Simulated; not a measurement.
## Geometry relaxation, with input and output: NiSi$_{32}$ (part 1 of 3)

The run: geometry relaxation of NiSi$_{32}$ (defect cell, 33 atoms in the cell). Method and program: DFT PBE, scalar-relativistic, plane waves, PAW, spin-polarised.

The structure derives from an entry of the Crystallography Open Database.

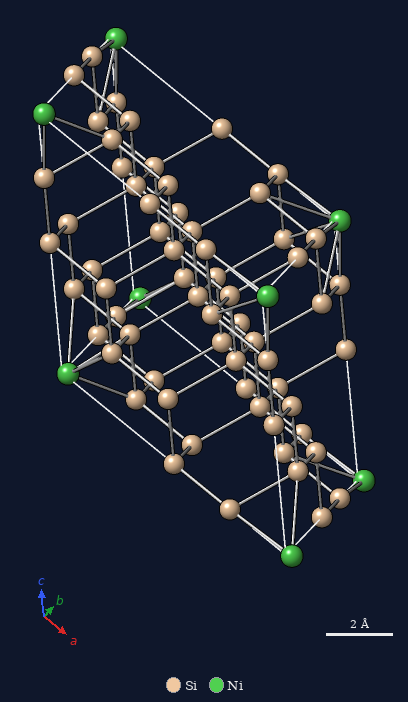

*The input geometry (ball-and-stick view of the cell of the calculation, seen slightly off an axis).*

Near neighbours in the crystal (not all of them lie inside the picture): Si has 4 Si at 2.37 Å; Si has 1 Ni at 2.23 to 2.90 Å and 4 Si at 2.37 Å; Ni has 10 Si at 2.23 to 2.90 Å.

The input:
```yaml
crystal:
  lattice:
    - [-5.4696767048, 5.4696767048, -5.4696767048]
    - [5.4696767048, 5.4696767048, 5.4696767048]
    - [5.4696767048, -5.4696767048, -5.4696767048]
  atoms:
    - { symbol: Si, position: [0.25, 0.75, 0.75] }
    - { symbol: Si, position: [0.0, 0.0, 0.75] }
    - { symbol: Si, position: [0.5, 0.75, 0.5] }
    - { symbol: Si, position: [0.75, 0.25, 0.75] }
    - { symbol: Si, position: [0.25, 0.0, 0.5] }
    - { symbol: Si, position: [0.5, 0.5, 0.75] }
    - { symbol: Si, position: [0.0, 0.25, 0.5] }
    - { symbol: Si, position: [0.75, 0.75, 0.25] }
    - { symbol: Si, position: [0.5, 0.0, 0.25] }
    - { symbol: Si, position: [0.75, 0.5, 0.5] }
    - { symbol: Si, position: [0.0, 0.75, 0.0] }
    - { symbol: Si, position: [0.25, 0.25, 0.25] }
    - { symbol: Si, position: [0.0, 0.5, 0.25] }
    - { symbol: Si, position: [0.75, 0.0, 0.0] }
    - { symbol: Si, position: [0.5, 0.25, 0.0] }
    - { symbol: Si, position: [0.25, 0.5, 0.0] }
    - { symbol: Si, position: [0.25, 0.5, 0.75] }
    - { symbol: Si, position: [0.0, 0.75, 0.75] }
    - { symbol: Si, position: [0.5, 0.5, 0.5] }
    - { symbol: Si, position: [0.75, 0.0, 0.75] }
    - { symbol: Si, position: [0.25, 0.75, 0.5] }
    - { symbol: Si, position: [0.5, 0.25, 0.75] }
    - { symbol: Si, position: [0.0, 0.0, 0.5] }
    - { symbol: Si, position: [0.75, 0.5, 0.25] }
    - { symbol: Si, position: [0.5, 0.75, 0.25] }
    - { symbol: Si, position: [0.75, 0.25, 0.5] }
    - { symbol: Si, position: [0.0, 0.5, 0.0] }
    - { symbol: Si, position: [0.25, 0.0, 0.25] }
    - { symbol: Si, position: [0.0, 0.25, 0.25] }
    - { symbol: Si, position: [0.75, 0.75, 0.0] }
    - { symbol: Si, position: [0.5, 0.0, 0.0] }
    - { symbol: Si, position: [0.25, 0.25, 0.0] }
    - { symbol: Ni, position: [0.0231589207, 0.0143409185, 0.007889114], spin: 2.0 }
basis:
  ecutwfc: 420
  xc_grid: 2
kpoints:
  mp_grid: { grid: [2, 2, 2], shift: [0.5, 0.5, 0.5] }
hamiltonian:
  xc: pbe
scf:
  occupations: { method: gaussian, width: 0.02 }
output:
  forces: true
  stress: false
  eigenvalues: true
  populations: true
  write_density: true
  write_potential: true
  elf: true
  volumetric_format: npy
magnetization:
  spin_polarized: true
relax:
  adjacent_minimum: "off"
  f_tol: 0.02
  max_steps: 60
```

Machine: 4 threads of Intel Xeon @ 2.70GHz, 189 GiB of memory available, shared host.

Run as:
```bash
dft run input.yaml --threads 4 --pin off --max-ram 10240MiB --backend cpu --events-out ev --progress --plain --runs-dir out
```

Log:
```
Engine: dft, x86_64-unknown-linux-gnu
Pseudopotentials: kind: paw
Pseudopotential: Si, paw, valence charge 4, recommended cutoff 420 eV (normal), Si.paw
Pseudopotential: Ni, paw, valence charge 18, recommended cutoff 420 eV (normal), Ni.paw
Functional definition: PBE
  parameter kappa = 0.804
  parameter beta = 0.06672455060314922
  exchange = pbe_x(kappa = kappa, mu = beta*pi^2/3)
  correlation = pbe_c(beta = beta)
Crystal: 33 atoms, lattice volume = 654.553 Å³
Basis set: ecut = 420 eV, 12839 PW (Γ), exchange–correlation on 128×128×128 points (8 copies of the dense FFT grid, shifted against one another)
Bands: 107, of which v1, the nominal top of the filled ones, is band 73 counted from 1 (72 counted from 0)
Symmetry: 1 space group operations
Space group: P1 (ITA 1), of the structure as read, at distance tolerance 8.7e-5 Å
Magnetic group: BNS 1.1 (UNI 1), of the structure as read, at distance tolerance 8.7e-5 Å
k-points: 4 of 8 (time reversal used)
Non-local potential: Si, projectors of the file, l = 0: 2, l = 1: 2, l = 2: 2
Non-local potential: Ni, projectors of the file, l = 0: 3, l = 1: 2, l = 2: 3, l = 3: 1
PAW form: soft (Blöchl's): semilocal exchange-correlation on the pseudo side does not see the compensation charge
PAW one-centre angular grid: Si, 110 points (default); XC on 64 Gauss nodes
PAW one-centre angular grid: Ni, 590 points (default); XC on 64 Gauss nodes
Initial density: superposition of atomic densities (chi_scale 0.1, normalization cell)
Starting moments: Σ|m| = 2 μB on 1 of 33 sites
Initial wavefunctions: pseudopotential atomic-orbital guess
Functional: x = pbe(κ = 0.804, μ = 0.2195149727645171), c = pbe(β = 0.06672455060314922)
SCF iter   1: F=—  HF=-26183.567744 eV  |F-HF|=—  |Δ(HF+E_count)|=         —  Δρ=2.68e-2 (↑2.56e-2 ↓2.68e-2)  dr2=1.18e1  dr2_m=1.23e0  M=0.929 μB ∫|m|=1.545 μB  β_m=0.30  ethr=3.10e-3  ⟨swp⟩=7.8  Hψ=4187  notcnv=0  defer=43
Mixer restart at iter 1: flushing history
preconditioner: auto → Kerker (q_TF=auto, 2.125 Å⁻¹)  [metal: Δε(μ)=0.003 eV  Ē_g=7.810 eV  σ=0.020 eV  W_gap=0.09  n_scr=86 (ndim 8)  ℏωp=17.0 eV  f_vac=0.000  D(μ)=43.56/eV (n_scr^D=458)]
spin=Collinear: Kerker preconditioning applied to the charge; magnetization (m = ρ↑ − ρ↓) channel mixes plain (no charge-response kernel on spin).
SCF iter   2: F=—  HF=-26183.263817 eV  |F-HF|=—  |Δ(HF+E_count)|=   3.04e-1  Δρ=2.69e-2 (↑1.99e-2 ↓2.69e-2)  dr2=8.37e0  dr2_m=1.47e0  M=0.257 μB ∫|m|=1.387 μB  β_m=0.65  ethr=3.10e-3  ⟨swp⟩=1.0  Hψ=992  notcnv=0  defer=52
preconditioner: auto → Resta (q_TF=auto, 2.125 Å⁻¹)  ε∞=5.8  [insulator: Δε(μ)=0.020 eV  Ē_g=7.778 eV  σ=0.020 eV  W_gap=0.51  n_scr=86 (ndim 8)  ℏωp=17.0 eV  f_vac=0.000  D(μ)=26.74/eV (n_scr^D=224)  ε∞_Penn≈5.8]
spin=Collinear: Resta preconditioning applied to the charge; magnetization (m = ρ↑ − ρ↓) channel mixes plain (no charge-response kernel on spin).
SCF iter   3: F=—  HF=-26185.993768 eV  |F-HF|=—  |Δ(HF+E_count)|=    2.73e0  Δρ=2.64e-2 (↑2.64e-2 ↓1.24e-2)  dr2=6.27e0  dr2_m=3.29e-1  M=0.000 μB ∫|m|=0.797 μB  β_m=0.60  ethr=3.10e-3  ⟨swp⟩=5.0  Hψ=1661  notcnv=0  defer=215
SCF iter   4: F=—  HF=-26185.068919 eV  |F-HF|=—  |Δ(HF+E_count)|=   9.25e-1  Δρ=1.22e-2 (↑7.62e-3 ↓1.22e-2)  dr2=1.98e0  dr2_m=4.43e-2  M=0.000 μB ∫|m|=0.231 μB  β_m=0.56  ethr=3.10e-3  ⟨swp⟩=2.1  Hψ=1627  notcnv=0  defer=219
SCF iter   5: F=—  HF=-26184.748784 eV  |F-HF|=—  |Δ(HF+E_count)|=   3.20e-1  Δρ=2.85e-3 (↑1.97e-3 ↓2.85e-3)  dr2=3.83e-2  dr2_m=2.61e-2  M=0.000 μB ∫|m|=0.191 μB  β_m=0.78  ethr=1.36e-3  ⟨swp⟩=2.0  Hψ=1127  notcnv=0  defer=220
SCF iter   6: F=—  HF=-26184.789943 eV  |F-HF|=—  |Δ(HF+E_count)|=         —  Δρ=2.24e-3 (↑2.24e-3 ↓3.63e-4)  dr2=2.98e-2  dr2_m=6.16e-3  M=0.000 μB ∫|m|=0.055 μB  β_m=0.78  ethr=2.62e-5  ⟨swp⟩=2.0  Hψ=1374  notcnv=0  defer=222
Mixer restart at iter 6: flushing history
SCF iter   7: F=—  HF=-26184.817781 eV  |F-HF|=—  |Δ(HF+E_count)|=   2.78e-2  Δρ=3.87e-3 (↑2.99e-3 ↓3.87e-3)  dr2=2.20e-1  dr2_m=1.19e-3  M=0.000 μB ∫|m|=0.026 μB  β_m=0.38  ethr=2.04e-5  ⟨swp⟩=3.1  Hψ=1546  notcnv=0  defer=222  recentre
SCF iter   8: F=—  HF=-26184.791665 eV  |F-HF|=—  |Δ(HF+E_count)|=   2.61e-2  Δρ=1.66e-3 (↑1.66e-3 ↓3.51e-4)  dr2=1.86e-2  dr2_m=2.78e-3  M=0.000 μB ∫|m|=0.038 μB  β_m=0.23  ethr=2.04e-5  ⟨swp⟩=3.0  Hψ=1686  notcnv=0  defer=222
SCF iter   9: F=—  HF=-26184.791454 eV  |F-HF|=—  |Δ(HF+E_count)|=   2.12e-4  Δρ=5.69e-4 (↑5.69e-4 ↓3.80e-4)  dr2=6.42e-4  dr2_m=1.23e-3  M=0.000 μB ∫|m|=0.026 μB  β_m=0.54  ethr=1.28e-5  ⟨swp⟩=2.0  Hψ=1088  notcnv=0  defer=222
SCF iter  10: F=—  HF=-26184.792240 eV  |F-HF|=—  |Δ(HF+E_count)|=   7.86e-4  Δρ=3.41e-5 (↑3.41e-5 ↓3.34e-5)  dr2=1.28e-5  dr2_m=4.99e-6  M=0.000 μB ∫|m|=0.003 μB  β_m=0.77  ethr=4.40e-7  ⟨swp⟩=2.0  Hψ=1420  notcnv=0  defer=222
SCF iter  11: F=—  HF=-26184.792262 eV  |F-HF|=—  |Δ(HF+E_count)|=   2.27e-5  Δρ=6.53e-6 (↑6.53e-6 ↓6.09e-6)  dr2=1.34e-6  dr2_m=2.99e-8  M=0.000 μB ∫|m|=0.001 μB  β_m=0.88  ethr=8.74e-9  ⟨swp⟩=2.0  Hψ=1408  notcnv=0  defer=222
SCF iter  12: F=-26184.792264 eV  HF=-26184.792264 eV  |F-HF|=2.98e-7  |Δ(HF+E_count)|=   2.11e-6  Δρ=4.28e-6 (↑4.28e-6 ↓3.75e-6)  dr2=3.45e-7  dr2_m=7.09e-10  M=0.000 μB ∫|m|=0.000 μB  ethr=9.17e-10  ⟨swp⟩=16.0  Hψ=7809  notcnv=0
WARN: the starting moments were not kept: the SCF closed with an absolute magnetisation of 4.9e-5 μB, where they sum to 2 μB in size (1 site). That is at most 0.1 of that sum. Measured as dr2_m measures the in/out step, that magnetisation stands 2.1e-10 eV from none, at or under the dr2_threshold of 1.0e-5 eV: it is no larger than a step whose dr2_m would equal this threshold. The system may hold no moment; this SCF shows only that its start led to no more than that. To try another start: raise the starting moments (crystal.atoms[].spin, magnetization.per_species, magnetization.initial_magnetization, or on a non-collinear deck that types none of these the spinor_matrix: blocks that start its atoms; where the total moment is fixed, keep their sum and leave initial_magnetization as it is; typed ones take the place of any that the run laid by itself, positive ones on a crystal's lanthanoids without a Hubbard term where scf.initial_density.shell_occupations: [] is typed) or, if the notice of its spin-set hold's release reads "site moments contracting" or "site moments show no strong build", lengthen the hold (scf.mixing.spin_hold: { on: { confirm: 4 } }). Each may lead to a state that holds a moment. A second SCF, from the converged charge density, with the starting moments and any scf.initial_density.shell_occupations laid on it anew, would have followed, and was not run: the deck does not ask for one (magnetization.retry_lost_moments is false, the default). To let it run, set magnetization.retry_lost_moments: true and run the deck again, where that key's refused combinations let it; where memory then withholds it, that run's warning says so.
SCF 1 converged in 12 iterations: F = -26184.792264 eV  dr2 = 3.45e-7
  greatest PAW one-centre occupation: 1.001 electrons in one spin orbital (limit 2), on the Ni atom at site 32 (counted from 0), in its partial waves of l = 1
relax step   1: F+E_penalty+E_count = -26184.79226418 eV  Δ(F+E_penalty+E_count) = +0.000e0 eV  max|allowed force component| = 7.243e-1 eV/Å  Δτ_max = 0.0000 Å  (12 SCF iters, dr2 threshold 1.00e-5 eV, accepted)
Initial density: handed on by an earlier stage of this run
Starting moments: Σ|m| = 2 μB on 1 of 33 sites; this step starts from the density that it was given
Initial wavefunctions: those handed on with the density
iter 1 solved again at ethr=5.44e-6 eV; its pass at ethr=3.10e-3 eV (dr2=7.94e-3 eV) is discarded
SCF iter   1: F=—  HF=-26184.841078 eV  |F-HF|=—  |Δ(HF+E_count)|=         —  Δρ=1.54e-3 (↑1.27e-3 ↓1.54e-3)  dr2=8.85e-3  dr2_m=9.28e-3  M=0.000 μB ∫|m|=0.005 μB  β_m=0.65  ethr=5.44e-6  ⟨swp⟩=3.0  Hψ=2576  notcnv=0  defer=222
preconditioner: auto → Resta (q_TF=auto, 2.125 Å⁻¹)  ε∞=5.9  [insulator: Δε(μ)=0.818 eV  Ē_g=7.682 eV  σ=0.020 eV  W_gap=1.00  n_scr=86 (ndim 8)  ℏωp=17.0 eV  f_vac=0.000  D(μ)=0.00/eV (n_scr^D=0)  ε∞_Penn≈5.9]
spin=Collinear: Resta preconditioning applied to the charge; magnetization (m = ρ↑ − ρ↓) channel mixes plain (no charge-response kernel on spin).
SCF iter   2: F=—  HF=-26184.843298 eV  |F-HF|=—  |Δ(HF+E_count)|=   2.22e-3  Δρ=7.40e-4 (↑7.18e-4 ↓7.40e-4)  dr2=6.00e-3  dr2_m=1.12e-3  M=0.000 μB ∫|m|=0.002 μB  β_m=0.53  ethr=5.44e-6  ⟨swp⟩=2.0  Hψ=1488  notcnv=0  defer=222
SCF iter   3: F=—  HF=-26184.846221 eV  |F-HF|=—  |Δ(HF+E_count)|=   2.92e-3  Δρ=5.65e-4 (↑5.49e-4 ↓5.65e-4)  dr2=3.74e-3  dr2_m=3.04e-4  M=0.000 μB ∫|m|=0.002 μB  β_m=0.45  ethr=4.11e-6  ⟨swp⟩=2.0  Hψ=1490  notcnv=0  defer=222
SCF iter   4: F=—  HF=-26184.844976 eV  |F-HF|=—  |Δ(HF+E_count)|=   1.24e-3  Δρ=8.38e-5 (↑8.08e-5 ↓8.38e-5)  dr2=1.85e-4  dr2_m=9.59e-7  M=0.000 μB ∫|m|=0.001 μB  β_m=0.68  ethr=2.56e-6  ⟨swp⟩=2.0  Hψ=1486  notcnv=0  defer=222
SCF iter   5: F=—  HF=-26184.845187 eV  |F-HF|=—  |Δ(HF+E_count)|=   2.11e-4  Δρ=3.54e-5 (↑3.42e-5 ↓3.54e-5)  dr2=3.74e-5  dr2_m=1.47e-7  M=0.000 μB ∫|m|=0.000 μB  β_m=0.79  ethr=1.27e-7  ⟨swp⟩=2.1  Hψ=1215  notcnv=0  defer=222
SCF iter   6: F=—  HF=-26184.845214 eV  |F-HF|=—  |Δ(HF+E_count)|=   2.64e-5  Δρ=3.24e-6 (↑3.07e-6 ↓3.24e-6)  dr2=4.07e-7  dr2_m=2.12e-9  M=0.000 μB ∫|m|=0.000 μB  β_m=0.90  ethr=2.56e-8  ⟨swp⟩=2.9  Hψ=1393  notcnv=0  defer=222
SCF iter   7: F=-26184.845213 eV  HF=-26184.845214 eV  |F-HF|=3.66e-7  |Δ(HF+E_count)|=   1.21e-7  Δρ=4.38e-6 (↑4.38e-6 ↓4.34e-6)  dr2=3.96e-7  dr2_m=3.27e-11  M=0.000 μB ∫|m|=0.000 μB  ethr=2.79e-10  ⟨swp⟩=14.0  Hψ=7207  notcnv=0
the starting moments were not kept: the SCF closed with an absolute magnetisation of 1.1e-5 μB, where they sum to 2 μB in size (1 site). That is at most 0.1 of that sum. Measured as dr2_m measures the in/out step, that magnetisation stands 4.0e-12 eV from none, at or under the dr2_threshold of 3.3e-5 eV: it is no larger than a step whose dr2_m would equal this threshold.
SCF 2 converged in 7 iterations: F = -26184.845213 eV  dr2 = 3.96e-7
relax step   2: F+E_penalty+E_count = -26184.84521327 eV  Δ(F+E_penalty+E_count) = -5.295e-2 eV  max|allowed force component| = 3.365e-1 eV/Å  Δτ_max = 0.0489 Å  (7 SCF iters, dr2 threshold 3.28e-5 eV, accepted)
[... from here on the SCF iterations and repeated set-up lines of each step are left out, up to the last step ...]
SCF 3 converged in 7 iterations: F = -26184.860858 eV  dr2 = 4.52e-7
relax step   3: F+E_penalty+E_count = -26184.86085781 eV  Δ(F+E_penalty+E_count) = -1.564e-2 eV  max|allowed force component| = 9.573e-2 eV/Å  Δτ_max = 0.0405 Å  (7 SCF iters, dr2 threshold 7.08e-6 eV, accepted)
SCF 4 converged in 10 iterations: F = -26184.882395 eV  dr2 = 3.56e-8
relax step   4: F+E_penalty+E_count = -26184.88239502 eV  Δ(F+E_penalty+E_count) = -2.154e-2 eV  max|allowed force component| = 1.861e-1 eV/Å  Δτ_max = 0.2000 Å  (10 SCF iters, dr2 threshold 7.42e-7 eV, accepted)
SCF 5 converged in 9 iterations: F = -26184.917266 eV  dr2 = 1.07e-7
relax step   5: F+E_penalty+E_count = -26184.91726579 eV  Δ(F+E_penalty+E_count) = -3.487e-2 eV  max|allowed force component| = 2.313e-1 eV/Å  Δτ_max = 0.2000 Å  (9 SCF iters, dr2 threshold 2.80e-6 eV, accepted)
SCF 6 converged in 8 iterations: F = -26184.944649 eV  dr2 = 4.71e-6
relax step   6: F+E_penalty+E_count = -26184.94464935 eV  Δ(F+E_penalty+E_count) = -2.738e-2 eV  max|allowed force component| = 3.037e-2 eV/Å  Δτ_max = 0.1849 Å  (8 SCF iters, dr2 threshold 5.35e-5 eV, accepted)
SCF 7 converged in 5 iterations: F = -26184.944653 eV  dr2 = 1.78e-9
relax step   7: F+E_penalty+E_count = -26184.94465350 eV  Δ(F+E_penalty+E_count) = -4.154e-6 eV  max|allowed force component| = 3.019e-2 eV/Å  Δτ_max = 0.0000 Å  (5 SCF iters, accepted)
SCF 8 converged in 9 iterations: F = -26184.945931 eV  dr2 = 3.86e-8
relax step   8: F+E_penalty+E_count = -26184.94593050 eV  Δ(F+E_penalty+E_count) = -1.277e-3 eV  max|allowed force component| = 2.605e-2 eV/Å  Δτ_max = 0.0884 Å  (9 SCF iters, accepted)
SCF 9 converged in 7 iterations: F = -26184.946694 eV  dr2 = 5.25e-9
relax step   9: F+E_penalty+E_count = -26184.94669371 eV  Δ(F+E_penalty+E_count) = -7.632e-4 eV  max|allowed force component| = 2.557e-3 eV/Å  Δτ_max = 0.0143 Å  (7 SCF iters, dr2 threshold 5.05e-7 eV, accepted)
iter 1 solved again at ethr=2.40e-12 eV; its pass at ethr=3.10e-3 eV (dr2=3.50e-9 eV) is discarded
SCF iter   1: F=—  HF=-26184.946694 eV  |F-HF|=—  |Δ(HF+E_count)|=         —  Δρ=4.93e-7 (↑3.50e-7 ↓4.93e-7)  dr2=3.42e-9  dr2_m=1.19e-10  M=0.000 μB ∫|m|=0.000 μB  β_m=0.65  ethr=2.40e-12  ⟨swp⟩=2.0  Hψ=2603  notcnv=0
preconditioner: auto → Resta (q_TF=auto, 2.125 Å⁻¹)  ε∞=5.9  [insulator: Δε(μ)=0.834 eV  Ē_g=7.694 eV  σ=0.020 eV  W_gap=1.00  n_scr=86 (ndim 8)  ℏωp=17.0 eV  f_vac=0.000  D(μ)=0.00/eV (n_scr^D=0)  ε∞_Penn≈5.9]
spin=Collinear: Resta preconditioning applied to the charge; magnetization (m = ρ↑ − ρ↓) channel mixes plain (no charge-response kernel on spin).
SCF iter   2: F=-26184.946694 eV  HF=-26184.946694 eV  |F-HF|=2.26e-10  |Δ(HF+E_count)|=   1.07e-9  Δρ=1.85e-7 (↑1.85e-7 ↓1.41e-7)  dr2=9.10e-10  dr2_m=3.26e-11  M=0.000 μB ∫|m|=0.000 μB  ethr=2.34e-12  ⟨swp⟩=5.0  Hψ=4124  notcnv=0
the starting moments were not kept: the SCF closed with an absolute magnetisation of 1.2e-5 μB, where they sum to 2 μB in size (1 site). That is at most 0.1 of that sum. Measured as dr2_m measures the in/out step, that magnetisation stands 1.8e-11 eV from none, at or under the dr2_threshold of 1.0e-7 eV: it is no larger than a step whose dr2_m would equal this threshold.
SCF 10 converged in 2 iterations: F = -26184.946694 eV  dr2 = 9.10e-10
relax step  10: F+E_penalty+E_count = -26184.94669371 eV  Δ(F+E_penalty+E_count) = -1.586e-9 eV  max|allowed force component| = 2.551e-3 eV/Å  Δτ_max = 0.0000 Å  (2 SCF iters, accepted)
```

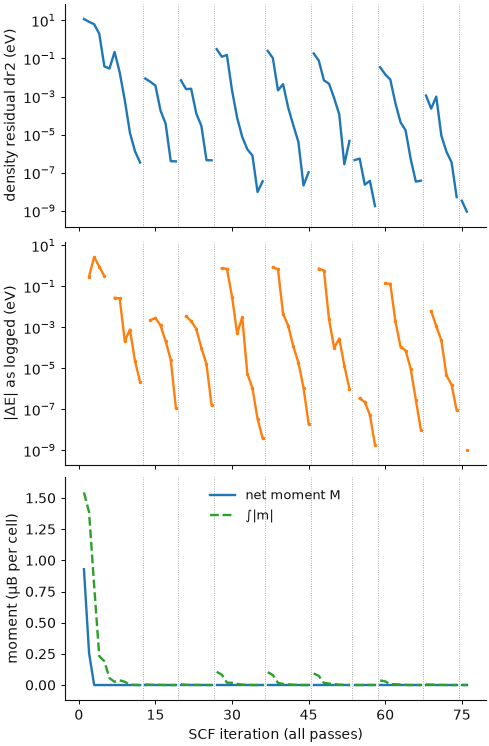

*Convergence of the self-consistent field: density residual dr2, size of the energy change and magnetic moment against the SCF iteration. The dotted lines part the SCF passes of the relaxation: geometry steps, rejected trials and re-solves on a re-selected basis.*

The 10 passes take 2 to 12 iterations each, 76 in all. The net moment goes from 0.9 to 0.0 μB per cell, and ∫|m| falls to zero.
